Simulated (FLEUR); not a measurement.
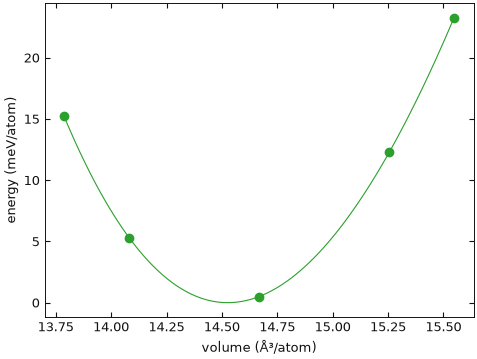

The picture above shows the energy against volume.

Method: all-electron LAPW DFT, no spin polarisation; energies at scaled volumes of the given cell, shape and fractions fixed, counted from the fit's minimum, third-order Birch-Murnaghan fit (FLEUR MaX-R8.1 (later development tree)). Level: LDA.

Question: For which of these solids was it computed?
A. HfB₂, P6/mmm (No. 191)
B. InRh, Pm-3m (No. 221)
C. Si, P6/mmm (No. 191)

Answer: C, Si: energy from 0.50 meV/atom to 23.28 meV/atom, V0 14.53 Å³/atom, B0 118 GPa. The others give: InRh, energy from 0.39 meV/atom to 72.62 meV/atom, V0 15.78 Å³/atom, B0 192 GPa; HfB₂, energy from 0.00 meV/atom to 74.46 meV/atom, V0 9.515 Å³/atom, B0 275 GPa.

For HfB₂, limits of the calculation: the atomic fractions, and in a volume scan the shape, are frozen while scaling, which makes layered, chain and framework solids too stiff.

For Si, limits of the calculation: the atomic fractions, and in a volume scan the shape, are frozen while scaling, which makes layered, chain and framework solids too stiff.
